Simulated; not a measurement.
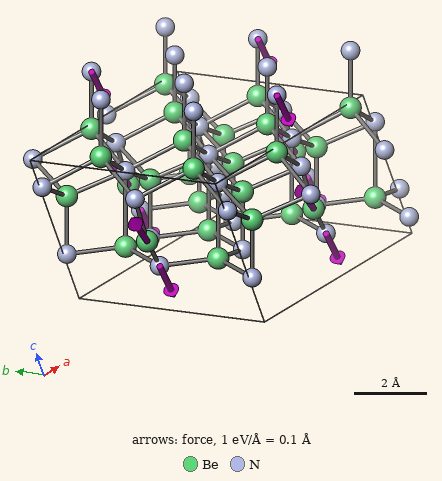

Starting geometry of a defect cell of composition Be11N8 (cell charge −2) (started half-way along a vacancy jump, in the symmetry of that start) with the computed forces as purple arrows. Style: ball-and-stick. Shown: the conventional cell (2 times the calculation's cell) (origin shifted), from a free direction. Lengths and directions refer to the drawn axes.

These are results of an electronic-structure code, DFT PBEsol, scalar-relativistic, plane waves, PAW, not measurements. Set-up: plane-wave cutoff 420 eV; k-point mesh 6 × 6 × 4; occupations gaussian; smearing width 0.05 eV; no spin polarisation; atoms relaxed in a fixed cell; force threshold 0.02 eV/Å; at most 60 steps.

> What follows when this structure is relaxed?

It isn't relaxed: the largest force vector, on an N atom, is 15.71 eV/Å. The final displacements have little in common with the starting forces (cosine between the two patterns 0.16). Over 7 geometry steps the energy falls by 4.276 eV per cell of the calculation. The largest force component goes from 12 to 0.0025 eV/Å. The largest move is that of a Be atom, 0.93 Å along [−1 0 −1]. Largest moves by element: Be 0.93 Å, N 0.10 Å. The cell doesn't change. Some distances before and after: Be–N 2.355 → 1.700 Å, Be–N 1.654 → 2.112 Å, Be–N 1.236 → 1.598 Å, Be–N 2.190 → 2.005 Å. New near contacts form: Be–N (2.36 → 1.70 Å). Bond angles that change, for instance: N–Be–N 168.2° → 106.6°, Be–N–Be 138.5° → 102.9°, Be–N–Be 146.7° → 120.4°. The run took 4.5 min on 4 threads of Arm Neoverse N1, with other jobs on the host, peak memory 0.77 GiB.

Limits of the set-up: the periodic images lie only 5.7 Å apart, so the values are limited by the cell's size; the cell is charged, on a uniform background, and energies carry no finite-size correction.
